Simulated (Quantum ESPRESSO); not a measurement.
## Energy of Ta along an even scaling of the cell

System: Ta (Im-3m, 1 atom in the cell).
Method: Kohn-Sham DFT of a periodic cell, LDA, GBRV 1.5 LDA, no spin polarisation (Quantum ESPRESSO 7.5).

The 7 runs differ only in the geometry, by an even scaling of the cell at fixed fractional positions. The structure derives from an entry of the Crystallography Open Database.

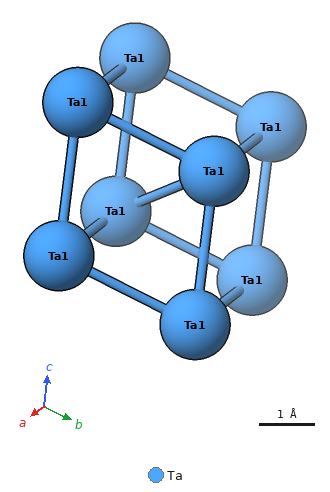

Figure 1. The structure of run 4 (ball-and-stick view of the cell of the calculation, seen slightly off an axis; atoms are numbered from 1 in the order of the input).

**Input of run 4**
```
&CONTROL
  calculation = 'scf'
  prefix = 'pwscf'
  outdir = './tmp'
  pseudo_dir = './pseudo'
  tprnfor = .true.
  tstress = .true.
  disk_io = 'nowf'
/
&SYSTEM
  ibrav = 0
  nat = 1
  ntyp = 1
  ecutwfc = 45
  ecutrho = 360
  nbnd = 12
  occupations = 'smearing'
  smearing = 'fd'
  degauss = 0.00367493
/
&ELECTRONS
  conv_thr = 2d-10
  electron_maxstep = 120
  mixing_beta = 0.5
/
ATOMIC_SPECIES
Ta   180.9479 ta_lda_v1.uspp.F.UPF
CELL_PARAMETERS angstrom
  -1.6512800000    1.6512800000    1.6512800000
   1.6512800000   -1.6512800000    1.6512800000
   1.6512800000    1.6512800000   -1.6512800000
ATOMIC_POSITIONS crystal
Ta     0.0000000000    0.0000000000    0.0000000000
K_POINTS automatic
11 11 11 0 0 0
```

Command:
```bash
OMP_NUM_THREADS=1 pw.x -in pw.in > pw.out
```

Run 5 differs from it as follows:
```diff
-  -1.6512800000    1.6512800000    1.6512800000
-   1.6512800000   -1.6512800000    1.6512800000
-   1.6512800000    1.6512800000   -1.6512800000
+  -1.6622159478    1.6622159478    1.6622159478
+   1.6622159478   -1.6622159478    1.6622159478
+   1.6622159478    1.6622159478   -1.6622159478
```

**Results, with one run withheld**

```tsv
run	volume per atom (Å³)	free energy per atom, from the lowest run given (meV)	pressure (GPa)
1	16.930	3.24	2.78
2	17.290	0.00	−2.12
3	17.650	7.30	−6.51
4	18.010	23.96	−10.44
5	18.371	?	?
6	18.731	81.82	−17.07
7	19.091	121.22	−19.87
```

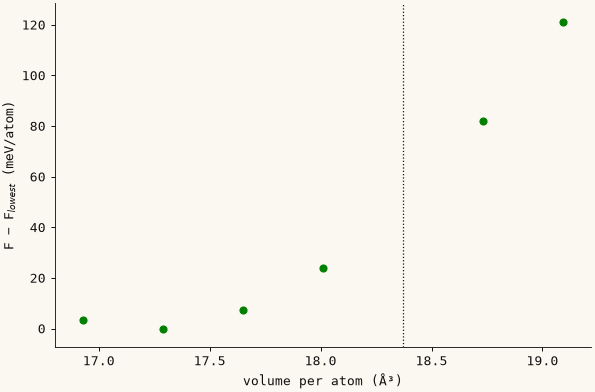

Figure 2. Free energy per atom of the runs given; the dotted line marks run 5.

Fit the runs given and predict run 5.

A cubic polynomial in V^(−2/3) (the Birch–Murnaghan form), fitted to the 6 runs given, misses them by at most 0.01 meV per atom. With x = V^(−2/3) − 0.14601 Å⁻², it reads F = 19.165 − 9720.6 x + 1.213e+06 x² + 1.3179e+06 x³ (meV per atom). At run 5 it gives 49.16 meV per atom, and the run itself gives 49.24. The slope of the fit gives a pressure −dF/dV of −12.92 GPa there, and the run prints −13.94 GPa. The two needn't agree exactly: the fit is approximate, and the printed stress carries an error of its own. The fit has its minimum at 17.215 Å³ per atom, where V d²F/dV² gives 229 GPa: the bulk modulus at this level, since symmetry fixes the shape and the positions.

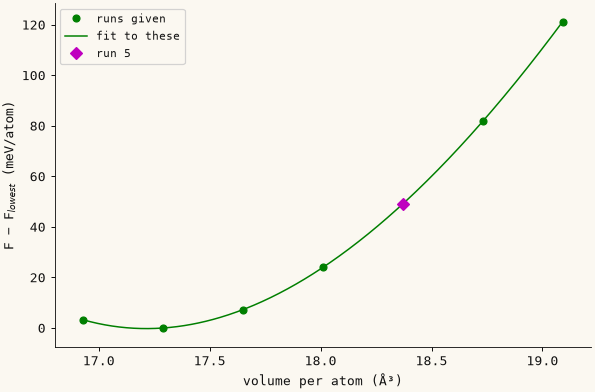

Figure 3. The fit and the withheld run.

**Some lines of the output (run 5)**
```
[...]
     unit-cell volume          =     123.9707 (a.u.)^3
     number of k points=    56  Fermi-Dirac smearing, width (Ry)=  0.0037
     total energy              =    -141.91631208 Ry
     total energy              =    -141.91828829 Ry
     total energy              =    -141.91843055 Ry
     total energy              =    -141.91843388 Ry
     total energy              =    -141.91843390 Ry
     total energy              =    -141.91843392 Ry
     the Fermi energy is    17.8607 ev
!    total energy              =    -141.91843392 Ry
     The total energy is F=E-TS. E is the sum of the following terms:
     Computing stress (Cartesian axis) and pressure
          total   stress  (Ry/bohr**3)                   (kbar)     P=     -139.43
```

Notes on the run: negative rho. Spin–orbit coupling is left out, which matters for Ta.

Cost: 7 timed runs behind this (LDA single point) needed 7.1 to 7.8 s of wall time each (median 7.4 s), on one thread of Arm Neoverse V2. The hosts were shared with other jobs.
